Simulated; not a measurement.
System: a slab cut from InAs (slab content In₄As₅), space group F-43m (No. 216).

Starting cell:
```
CELL_PARAMETERS angstrom
0.00000 3.09340 3.09340
3.09340 0.00000 3.09340
3.09340 3.09340 0.00000
ATOMIC_POSITIONS crystal
In 0.00000 0.00000 0.00000
As 0.75000 0.75000 0.75000
```

Method: spacing and rumpling of the atomic planes of a slab cut from the relaxed bulk cell along the Miller plane (conventional indices), bottom to top, after all atoms relax, plane waves with PAW datasets, Γ-centred k mesh. Level: PBE, no spin polarisation.

- space group in which the indices count: 216
- Miller index h: 1
- Miller index k: 0
- Miller index l: 0
- top plane: As
- bottom plane: As
- planes: 9
- surface cell: (1, 1)
- slab thickness as cut: 12.37 Å
- vacuum: 15 Å
- surface area: 19.14 Å²
- surface a: 4.375 Å
- surface b: 4.375 Å
- surface angle: 90 °
- slab atoms: 9
- excess atoms: As1
- wave cutoff: 420 eV
- k mesh: 8×8×1
- occupations: Gaussian
- smearing width: 0.1 eV
- boundary: dipole corrected

What does the calculation give for the spacing change of each pair of planes? The cases: 1–2; 2–3; 3–4; 4–5; 5–6; 6–7; 7–8; 8–9.

The least value, −0.032 Å, is that of 1–2 and 8–9, and the largest, 0.049 Å, that of 2–3 and 7–8.

```json
{"pair of planes": "1–2", "spacing change (Å)": "-0.032", "spacing to next (Å)": "1.515", "content of the two planes": "As and In"}
{"pair of planes": "2–3", "spacing change (Å)": "0.049", "spacing to next (Å)": "1.595", "content of the two planes": "In and As"}
{"pair of planes": "3–4", "spacing change (Å)": "-0.025", "spacing to next (Å)": "1.522", "content of the two planes": "As and In"}
{"pair of planes": "4–5", "spacing change (Å)": "0.012", "spacing to next (Å)": "1.559", "content of the two planes": "In and As"}
{"pair of planes": "5–6", "spacing change (Å)": "0.012", "spacing to next (Å)": "1.559", "content of the two planes": "As and In"}
{"pair of planes": "6–7", "spacing change (Å)": "-0.025", "spacing to next (Å)": "1.522", "content of the two planes": "In and As"}
{"pair of planes": "7–8", "spacing change (Å)": "0.049", "spacing to next (Å)": "1.595", "content of the two planes": "As and In"}
{"pair of planes": "8–9", "spacing change (Å)": "-0.032", "spacing to next (Å)": "1.515", "content of the two planes": "In and As"}
```

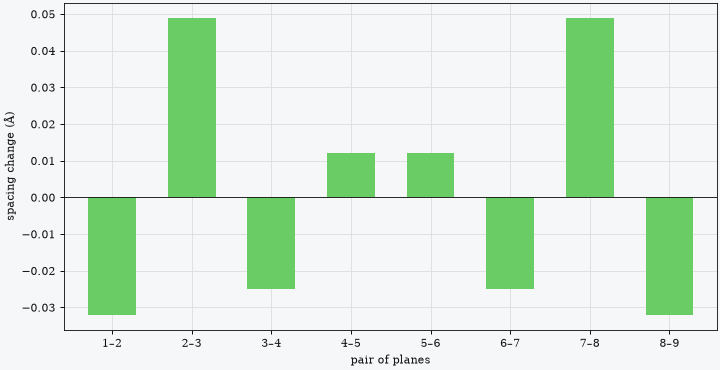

Caveats: the gap is small or closes, and spin-orbit coupling could change it; k mesh lowers the symmetry; xc potential rough in thin density.

Wall times: PBE single point (2 runs, 2 to 9 atoms), 25 s to 2.3 min each on one thread of Arm Neoverse V1; PBE cell relaxation (2 atoms), 2.1 min on one thread of Intel Xeon at 2.5 GHz (Skylake/Cascade Lake); PBE relaxation (9 atoms), 7.4 min on one thread of Arm Neoverse V1. Launch command of the longest: `dft run input.yaml --threads 1 --pin off --max-ram 2560MiB --backend cpu --events-out ev --progress --plain --runs-dir out`. The times give a sense of scale, and aren't a controlled comparison. The hosts were shared with other jobs. The program was a development build.
